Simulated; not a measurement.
# Calculations on NaHg2

## 1. Relaxation

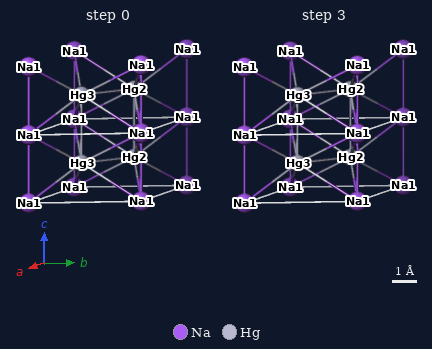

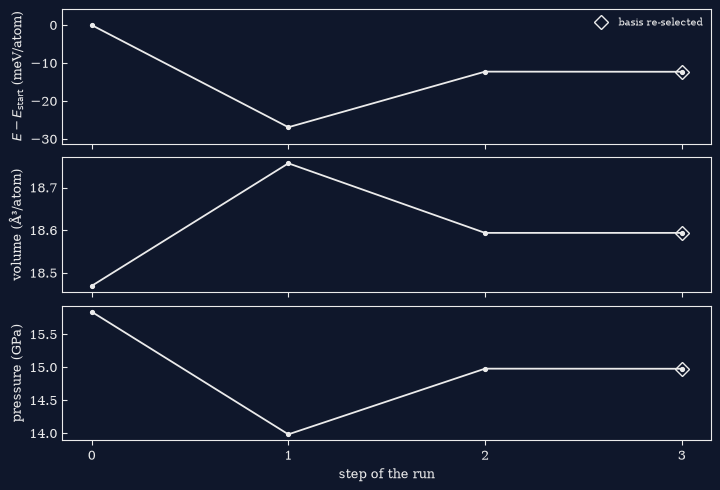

First and last geometry of a relaxation of crystalline NaHg2 (set up in P6/mmm), with the history of the run. A ball-and-stick model of the cell of the calculation, repeated 1 × 1 × 2 with one cell outlined, seen slightly off an axis.

Case: relaxed at 15 GPa.

These are results of DFT PBEsol, scalar-relativistic, plane waves, PAW, not measurements.

The input:
```yaml
crystal:
  lattice:
    - [4.7157587587, 0.0, 0.0]
    - [-2.3578793793, 4.0839668831, 0.0]
    - [0.0, 0.0, 2.8770156381]
  atoms:
    - { symbol: Na, position: [0.0, 0.0, 0.0] }
    - { symbol: Hg, position: [0.3333333333, 0.6666666667, 0.5] }
    - { symbol: Hg, position: [0.6666666667, 0.3333333333, 0.5] }
basis:
  ecutwfc: 420
kpoints:
  mp_grid: { grid: [12, 12, 14] }
hamiltonian:
  xc: pbesol
scf:
  occupations: { method: gaussian, width: 0.1 }
output:
  forces: true
  stress: true
  eigenvalues: true
relax:
  adjacent_minimum: "off"
  f_tol: 0.008
  max_steps: 50
  cell: { stress_tol: 0.08, p_target: 15.0 }
```

Command:
```bash
dft run input.yaml --threads 1 --pin off --max-ram 2560MiB --backend cpu --events-out ev --progress --plain --runs-dir out
```

Q: Did the run converge, and what did it change?

A: It converged. After 2 accepted moves (3 points after the start) the energy has fallen by 12.3 meV per atom. With the target pressure of 15 GPa, the enthalpy E + pV changes by −0.7 meV per atom. All forces vanish by symmetry, so only the cell relaxes. Pressure: 15.84 GPa at the start and 14.98 GPa at the end. At 1 point the geometry stayed and the basis and grid were re-selected for the new cell (energy shift of less than 0.05 meV per atom at most each time). The atoms keep their places relative to the cell (all moves are under 0.005 Å). Cell: a = b 4.716 → 4.738 Å (+0.5 %), c 2.877 → 2.869 Å (−0.3 %). Volume +0.7 %. Near-neighbour distances that change, for instance: Hg2–Hg3 2.723 → 2.735 Å, Na1–Hg2 3.079 → 3.089 Å, Na1–Na1 2.877 → 2.869 Å, Hg2–Hg2 2.877 → 2.869 Å. The space group stays P6/mmm (No. 191). Cost: 38 s on 1 thread of Arm Neoverse V2, with other jobs on the host, peak memory 0.46 GiB.

## 2. Relaxation

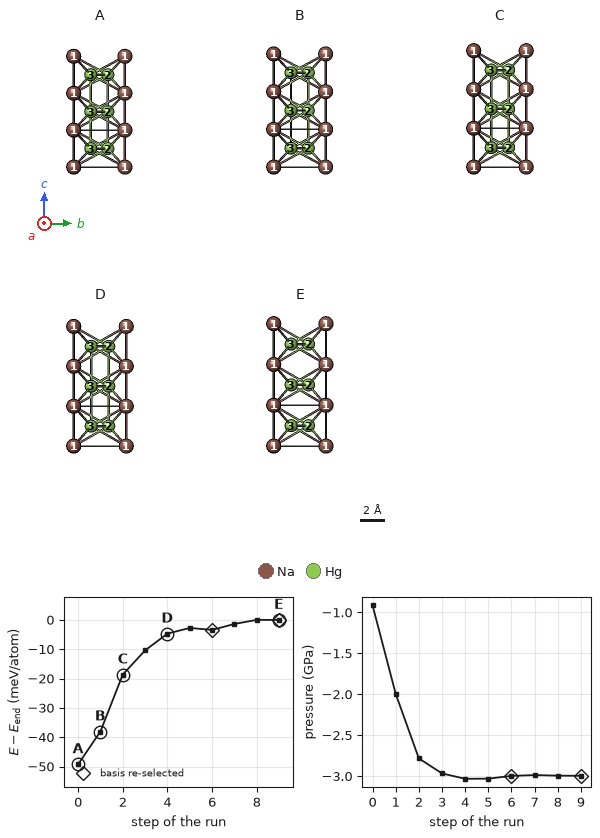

Frames of a relaxation of solid NaHg$_{2}$ (set up in P6/mmm), marked on the history of the run. Style: ball-and-stick. Shown: the cell of the calculation, repeated 1 × 1 × 3 with one cell outlined, along the a axis.

Case: relaxed at -3 GPa.

These are results of DFT PBEsol, scalar-relativistic, plane waves, PAW, not measurements. Settings: plane-wave cutoff 420 eV; k-point mesh 12 × 12 × 14; occupations gaussian; smearing width 0.1 eV; target pressure -3 GPa; no spin polarisation; cell and atoms relaxed; force threshold 0.008 eV/Å; at most 50 steps.

What happens along the run?

The energy rises by 49.2 meV per atom in 7 accepted moves (9 points after the start). With the target pressure of -3 GPa, the enthalpy E + pV changes by −18.7 meV per atom. All forces vanish by symmetry, so only the cell relaxes. The pressure goes from −0.91 to −2.99 GPa. The SCF was repeated twice at an unchanged geometry on a basis and grid sized afresh for the cell, which shifted the energy by 0.7 meV per atom at most. The atoms keep their places relative to the cell (all moves are under 0.005 Å). The volume changes by +15.2 %, with a = b 5.100 → 5.208 Å (+2.1 %), c 3.187 → 3.520 Å (+10.5 %). Among the contacts that change: Na1–Na1 3.187 → 3.520 Å, Hg2–Hg2 3.187 → 3.520 Å, Na1–Hg2 3.348 → 3.484 Å, Hg2–Hg3 2.945 → 3.007 Å. The space group stays P6/mmm (No. 191). Energy changes below include the shifts from bases selected anew. From step 0 to 1: volume +5.0 %, energy +11.2 meV per atom. From step 1 to 2: volume +5.3 %, energy +19.4 meV per atom. From step 2 to 4: volume +3.0 %, energy +14.0 meV per atom. From step 4 to 9: volume +1.1 %, energy +4.7 meV per atom.

## 3. A change

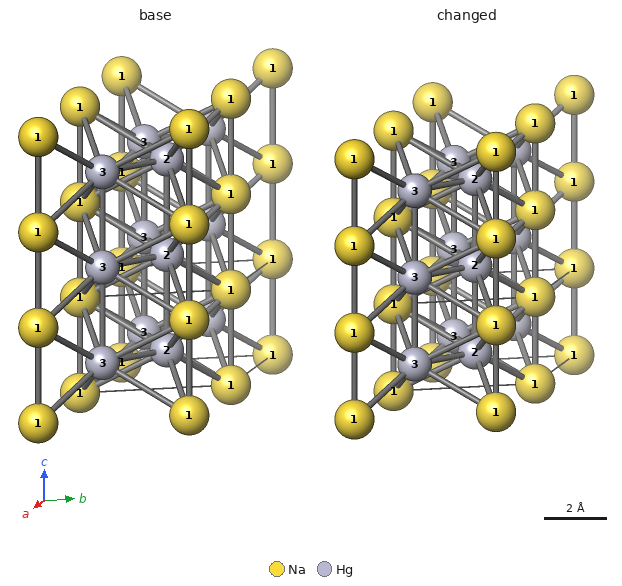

Left: a crystal of NaHg2 (set up in P6/mmm). Right: the same structure after one change, at the same scale. A ball-and-stick model of the cell of the calculation, repeated 2 × 1 × 3 with one cell outlined, seen slightly off an axis.

Level of theory: DFT PBEsol, scalar-relativistic, plane waves, PAW. Settings: plane-wave cutoff 420 eV; k-point mesh 12 × 12 × 14; occupations gaussian; smearing width 0.1 eV; no spin polarisation.

The crystal is put under a hydrostatic pressure of 15 GPa. Cell and atoms are relaxed at that pressure.

Question: How do the computed properties respond?

Answer: The energy rises by 167 meV per atom. The pressure goes from 0.0 to 15.0 GPa. Cell: a = b 5.052 → 4.738 Å (−6.2 %), c 3.157 → 2.869 Å (−9.1 %). Volume −20.1 %. The atoms keep their places relative to the cell (all moves are under 0.005 Å). Some distances before and after: Na–Na 3.157 → 2.869 Å, Hg–Hg 3.157 → 2.869 Å, Hg–Na 3.317 → 3.089 Å, Hg–Hg 2.917 → 2.735 Å. The space group stays P6/mmm (No. 191).

## 4. Series

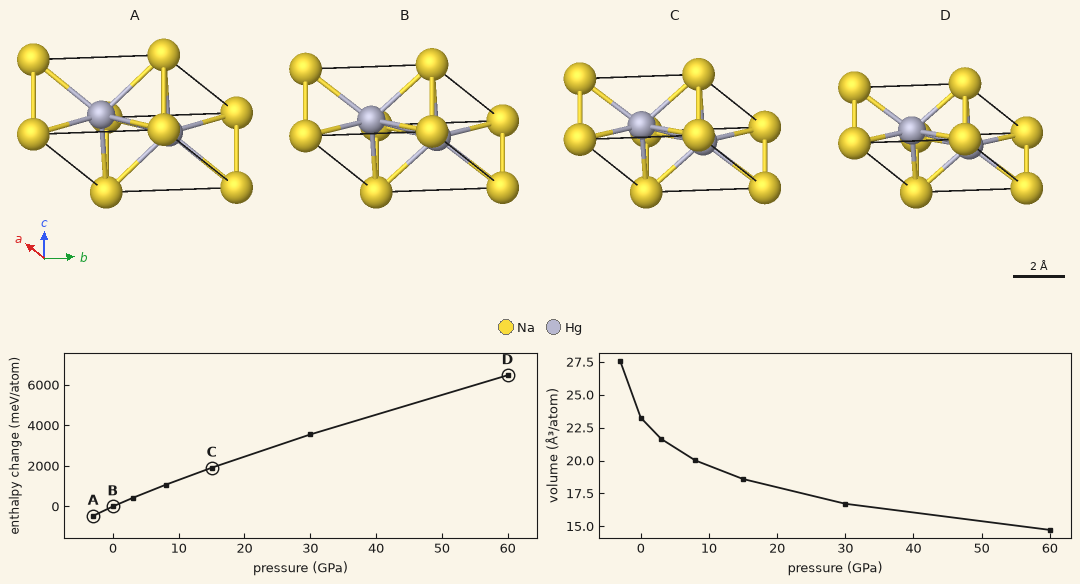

Members of a series of calculations on crystalline NaHg$_{2}$ (set up in P6/mmm), marked on the first curve. The picture is a ball-and-stick view of the cell of the calculation, seen from a free direction.

Theory: DFT PBEsol, scalar-relativistic, plane waves, PAW. Set-up: plane-wave cutoff 420 eV; occupations gaussian; smearing width 0.1 eV; no spin polarisation. The k-mesh is chosen for each cell (12×12×14, 12×12×16).

Q: How does the crystal respond to pressure?

A: The structure is relaxed at several pressures. A (pressure −3.0 GPa): enthalpy change −464 meV/atom, volume 27.56 Å³ per atom. B (pressure 0.0 GPa): enthalpy change 0.0 meV/atom, volume 23.26 Å³ per atom. C (pressure 15.0 GPa): enthalpy change 1908 meV/atom, volume 18.59 Å³ per atom. D (pressure 60.0 GPa): enthalpy change 6475 meV/atom, volume 14.72 Å³ per atom. The rest compares A with D. The volume changes by −46.6 %, with a = b 5.208 → 4.413 Å (−15.3 %), c 3.520 → 2.618 Å (−25.6 %). Some distances before and after: Na–Na 3.520 → 2.618 Å, Hg–Hg 3.520 → 2.618 Å, Hg–Na 3.484 → 2.865 Å.
